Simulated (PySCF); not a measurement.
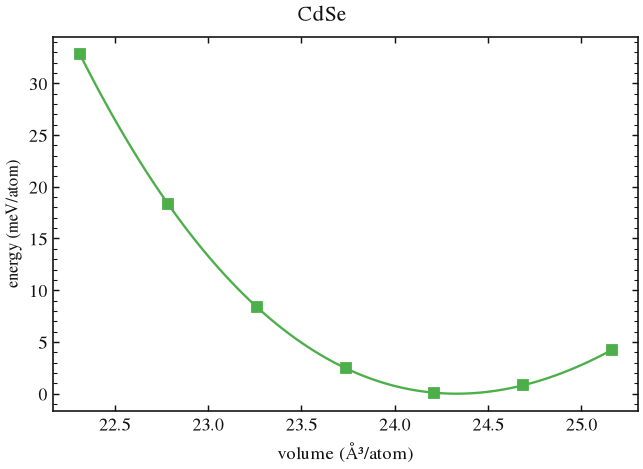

The plot gives the computed energy against volume for CdSe, space group Fm-3m (No. 225).

Cell as given: a = 4.064 Å, b = 4.064 Å, c = 4.064 Å, α = 60.00°, β = 60.00°, γ = 60.00°; 2 atoms.

Calculation (PySCF 2.14.0): periodic DFT in Gaussian orbitals, no spin polarisation; energies at scaled volumes of the given cell, shape and fractions fixed, counted from the fit's minimum, third-order Birch-Murnaghan fit. Level: PBE.

```
         setting                                                            value
          k mesh                                                            4×4×4
     occupations                                                      Fermi–Dirac
  smearing width                                                          0.05 eV
      potentials                                           DZVP MOLOPT SR/GTH PBE
  density cutoff                                                            60 Ha
program settings  basis Cd DZVP-MOLOPT-SR-GTH-q12, basis Se DZVP-MOLOPT-SR-GTH-q6
```

The numbers behind the figure:

```csv
volume (Å³/atom),energy (meV/atom)
22.31,32.82
22.79,18.29
23.26,8.34
23.74,2.46
24.21,0.11
24.69,0.80
25.16,4.23
```

Limits of the calculation: coarse k mesh; density cutoff too low.

The PySCF run behind this (2 atoms in its input) took 3.2 min (wall time) on 2 threads of AMD EPYC 7R43 (Zen 3). The host was shared with other jobs, which can slow a run.
